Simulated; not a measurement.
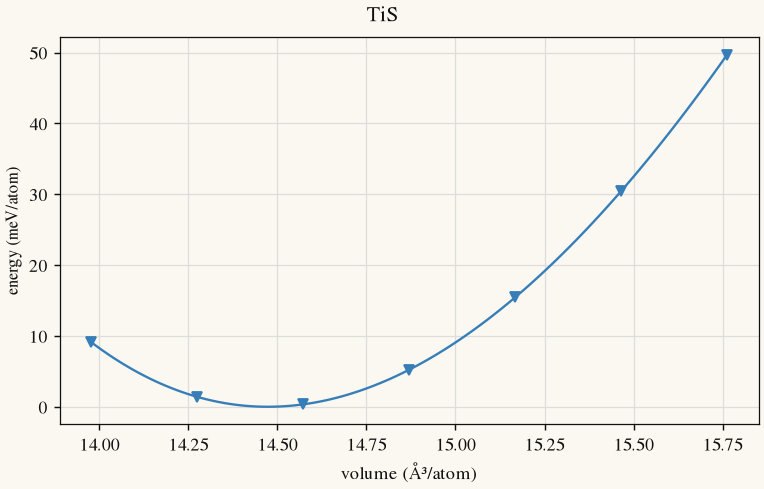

The picture above shows the energy against volume for TiS, space group P-6m2 (No. 187).

Starting cell:
```yaml
crystal:
  lattice:
    - [3.26717, 0.00000, 0.00000]
    - [-1.63359, 2.82945, 0.00000]
    - [0.00000, 0.00000, 3.21706]
  atoms:
    - { symbol: Ti, position: [0.66667, 0.33333, 0.00000] }
    - { symbol: S, position: [0.00000, 0.00000, 0.50000] }
```

Calculation: plane-wave DFT, no spin polarisation; energies at scaled volumes of the given cell, shape and fractions fixed, counted from the fit's minimum, third-order Birch-Murnaghan fit. Level: HSE06.

k mesh 6×6×6; occupations Fermi–Dirac; smearing width 0.05 eV; potentials built-in PAW; wave cutoff 420 eV; density cutoff 1680 eV.

From this curve and the settings, what does the calculation give for the pressure at the same points?

The pressure falls from 6.07 GPa at volume 13.98 Å³/atom to −11.44 GPa at 15.76 Å³/atom, and changes sign near 14.48 Å³/atom.

```json
{"volume (Å³/atom)": "13.98", "pressure (GPa)": "6.07"}
{"volume (Å³/atom)": "14.28", "pressure (GPa)": "2.29"}
{"volume (Å³/atom)": "14.57", "pressure (GPa)": "-1.09"}
{"volume (Å³/atom)": "14.87", "pressure (GPa)": "-4.12"}
{"volume (Å³/atom)": "15.17", "pressure (GPa)": "-6.83"}
{"volume (Å³/atom)": "15.46", "pressure (GPa)": "-9.26"}
{"volume (Å³/atom)": "15.76", "pressure (GPa)": "-11.44"}
```

Caveats: the atomic fractions, and in a volume scan the shape, are frozen while scaling, which makes layered, chain and framework solids too stiff.

The HSE06 equation of state behind this (2 atoms in its input) took 2 min on 2 threads of AMD EPYC 7R13 (Zen 3). The host was shared, and the program was a development build.
